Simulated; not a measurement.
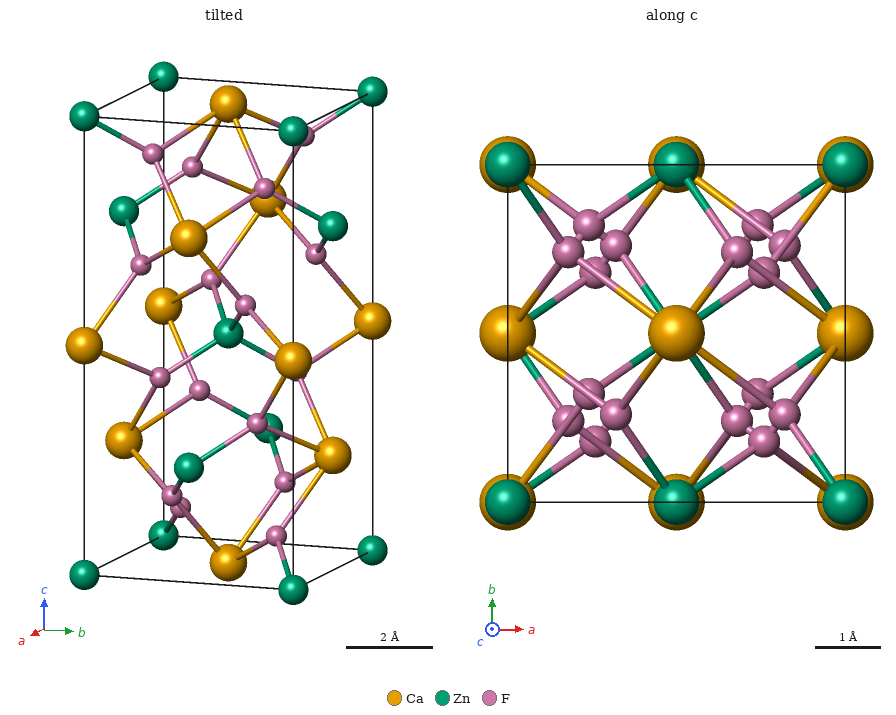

View slightly off an axis and along the c axis, drawn as a ball-and-stick model. One conventional unit cell is framed, with atoms on its boundary repeated.

CaZnF$_{4}$, space group I4_1/a (No. 88), a = 5.257 Å, b = 5.257 Å, c = 10.987 Å, α = 90.00°, β = 90.00°, γ = 90.00°. Origin of the cell: a structure as deposited in the Crystallography Open Database. Earlier steps of the study may have refined or changed the cell and positions. The program was used for an electronic-structure calculation on it.

This one geometry was computed with an electronic-structure code (DFT, plane waves, PAW) at six levels of theory: r2SCAN, dielectric-dependent PBE0 (fraction 1/eps_inf of PBE), LDA, PBE0, Hartree-Fock and HSE06. It was relaxed beforehand with r2SCAN.

> Which level gives the highest pressure at this volume, and what does that say about its equilibrium volume?

Highest: Hartree-Fock (3.7 GPa), which points to the largest equilibrium volume. Lowest, with the smallest volume: LDA (-5.4 GPa). Levels within 0.5 GPa of each other can't be told apart.

> How does the band gap change with the level of theory?

LDA: a gap of 5.14 eV, direct; r2SCAN: a gap of 6.05 eV, direct; HSE06: a gap of 7.76 eV, direct; PBE0: a gap of 8.51 eV, direct; dielectric-dependent PBE0 (fraction 1/eps_inf of PBE): a gap of 10.66 eV, direct; Hartree-Fock: a gap of 18.10 eV, direct.

> Collect the results in a table.

| level | cutoff (eV) | k-mesh of the run's cell | gap (eV) | pressure (GPa) |
| --- | --- | --- | --- | --- |
| r2SCAN | 500 | 8×8×8 | 6.05 | 0.0 |
| dielectric-dependent PBE0 (fraction 1/eps_inf of PBE) | 420 | 4×4×4 | 10.66 | -0.1 |
| LDA | 420 | 8×8×8 | 5.14 | -5.4 |
| PBE0 | 420 | 4×4×4 | 8.51 | 1.7 |
| Hartree-Fock | 420 | 4×4×4 | 18.10 | 3.7 |
| HSE06 | 420 | 4×4×4 | 7.76 | 1.9 |

Gaps are taken on the k-mesh, the band path or extra points of each run.

Time and hardware: 6 timed runs behind this (inputs of 12 atoms) took 28 s to 8.6 min of wall time each (median 6.2 min), on 4 threads of Arm Neoverse N1. For example: LDA single point, 28 s; r2SCAN single point, 59 s; HSE06 single point, 6.1 min; PBE0 single point, 6.2 min. Launch command: `dft run input.yaml --threads 4 --pin off --max-ram 7372MiB --backend cpu --events-out ev --progress --plain --runs-dir out`. The times give a sense of scale, and aren't a controlled comparison. The hosts were shared, so the times are rough. The program was a development build.
